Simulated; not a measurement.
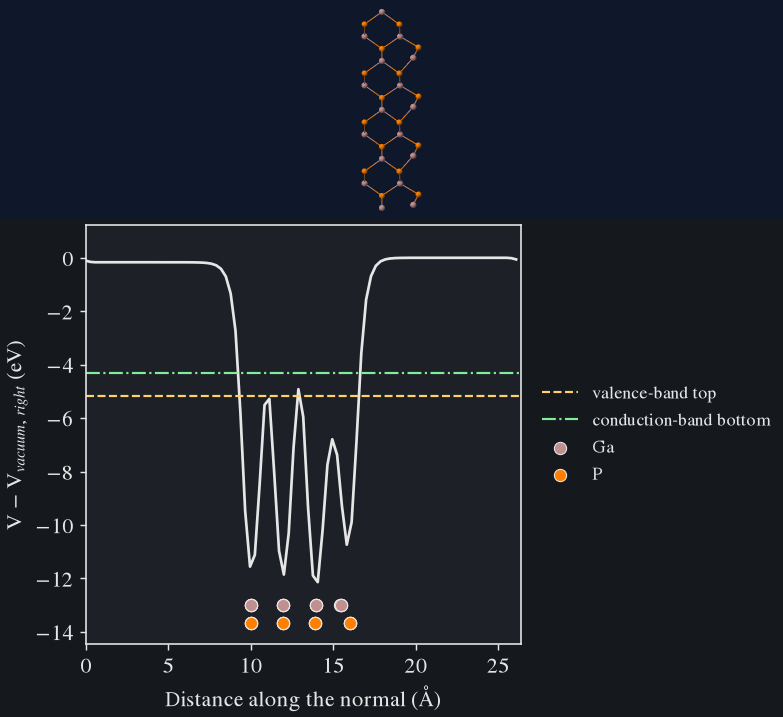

Plane-averaged electrostatic potential energy of an electron across the slab; circles at the bottom mark the heights of the atoms. The structure is drawn too. System: a (110) slab cut from GaP (F-43m), ended by GaP planes, 32 atoms in the cell, the slab at its places in the relaxed adsorbed structure. Method: DFT PBE+D3(BJ), scalar-relativistic, plane waves, PAW, no spin polarisation, 2×2×1 k mesh.

From the vacuum level at the right face the ionisation potential is 5.17 eV and the electron affinity 4.29 eV; at the left face they are 5.01 and 4.13 eV. The slab's gap, their difference before rounding, is 0.88 eV. The vacuum levels differ by 0.17 eV, so the slab carries a dipole along its normal. The outermost atoms are 6.0 Å apart, which leaves 20.4 Å of vacuum in a cell 26.4 Å high.

The atoms aren't at rest in this cell (largest force 1.8 eV/Å), so the relaxed material can differ.

The PBE+D3(BJ) single point behind this (32 atoms in its input) took 12 s of wall time on 4 threads of AMD EPYC 9R45 (Zen 5), with a peak memory of 7.2 GiB. The host was shared, so the time is rough. The program was a development build.
